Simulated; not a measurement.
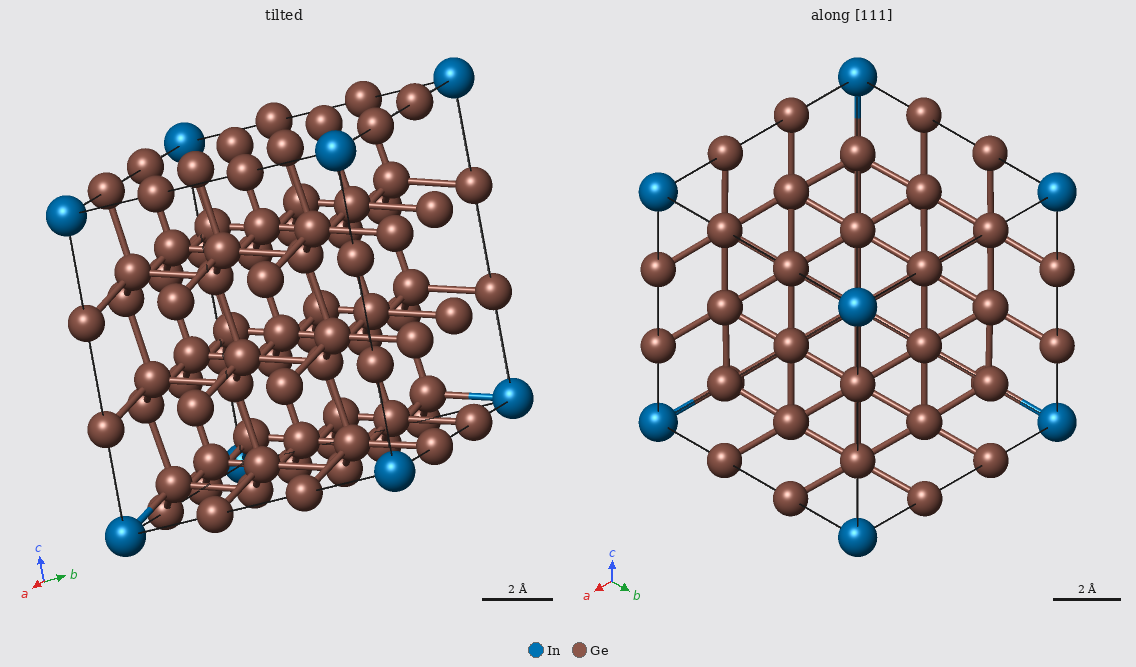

A ball-and-stick picture of a crystal structure, seen slightly off an axis and along [111]. The parallelepiped is the simulation cell. Cell: a = 12.002 Å, b = 12.002 Å, c = 12.002 Å, α = 60.00°, β = 60.00°, γ = 60.00°.

The material is InGe₅₃. It belongs to space group F-43m (No. 216) and has a face-centred cubic lattice. In the cell are 1 In, 53 Ge, which makes 1 formula unit. Each In atom has four Ge in a tetrahedral arrangement at about 2.5 Å around it. The numbers of neighbours within bonding distance are Ge 4. The bonds build a three-dimensional framework.

Provenance: a measured structure from the Crystallography Open Database, repeated into a supercell with a point defect put in. The atoms were relaxed in a fixed cell with the program, DFT, PBE, plane-wave PAW, scalar-relativistic.

At this level of theory the cell isn't at rest (compressed, at 4 GPa), so its distances can differ from those at equilibrium, the more so the softer the solid.

Time and hardware: the run behind this (54 atoms in its input) took 3.1 min (wall time) on 4 threads of Arm Neoverse V2, with a peak memory of 5.8 GiB. The host was shared, and the program was a development build.
